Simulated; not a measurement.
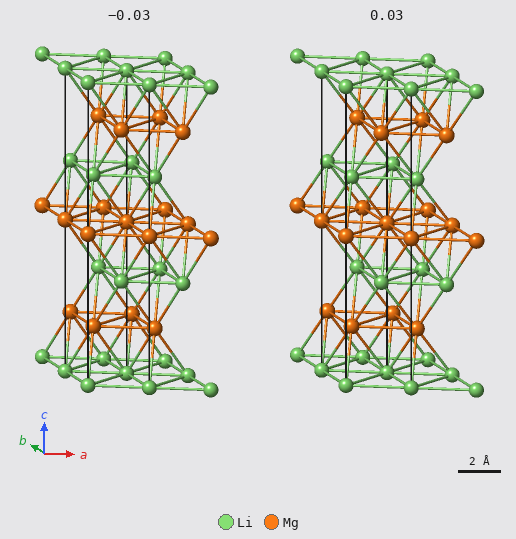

Crystalline LiMg (set up in R-3m), under biaxial strain in the a–b plane (c relaxed, atoms fixed by symmetry), with energies (extrapolated to zero smearing) counted from the relaxed crystal, which is the row at zero. The picture shows the first and the last member. A ball-and-stick model of the cell of the calculation, repeated 2 × 2 × 1 with one cell outlined, seen slightly off an axis.

Computed with an electronic-structure code: DFT PBEsol, scalar-relativistic, plane waves, PAW. Set-up: plane-wave cutoff 420 eV; k-point mesh 15 × 15 × 4; occupations gaussian; smearing width 0.1 eV; no spin polarisation; force threshold 0.008 eV/Å.

```json
{"strain": "−0.03", "energy (meV/atom)": "9.20", "a (Å)": "3.004", "c (Å)": "15.129"}
{"strain": "−0.02", "energy (meV/atom)": "3.82", "a (Å)": "3.035", "c (Å)": "15.117"}
{"strain": "−0.01", "energy (meV/atom)": "?", "a (Å)": "?", "c (Å)": "?"}
{"strain": "0.0", "energy (meV/atom)": "0.00", "a (Å)": "3.097", "c (Å)": "15.051"}
{"strain": "0.01", "energy (meV/atom)": "0.89", "a (Å)": "3.128", "c (Å)": "15.014"}
{"strain": "0.02", "energy (meV/atom)": "3.40", "a (Å)": "3.159", "c (Å)": "14.969"}
{"strain": "0.03", "energy (meV/atom)": "7.46", "a (Å)": "3.189", "c (Å)": "14.927"}
```

> One row is withheld. What does the calculation give there?

A parabola through three neighbouring rows (−0.03, −0.02, 0.0) gives, with Lagrange weights, (−0.3333)(9.20) + (1.0000)(3.82) + (0.3333)(0.00) = 0.75 meV/atom. The calculation gives 0.86 meV/atom (a = 3.066 Å, c = 15.094 Å). The estimate is 0.11 meV/atom too low. From the first member to the last: Mg–Mg 3.004 → 3.189 Å, Li–Li 3.004 → 3.189 Å, Li–Mg 3.060 → 3.095 Å.

The whole series:

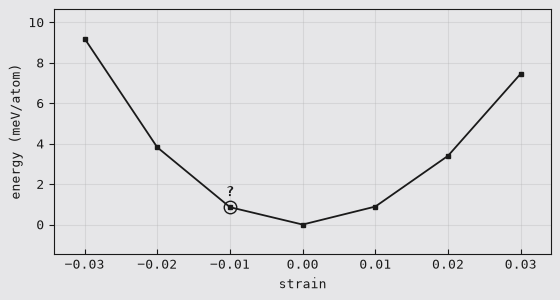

Wall-clock times with 6 atoms in the input, where recorded: PBEsol single point, 15 s; PBEsol cell relaxation (6 runs), 88 s to 2 min each. They ran on one thread (processor not recorded). This isn't a like-for-like benchmark. The program was a development build.
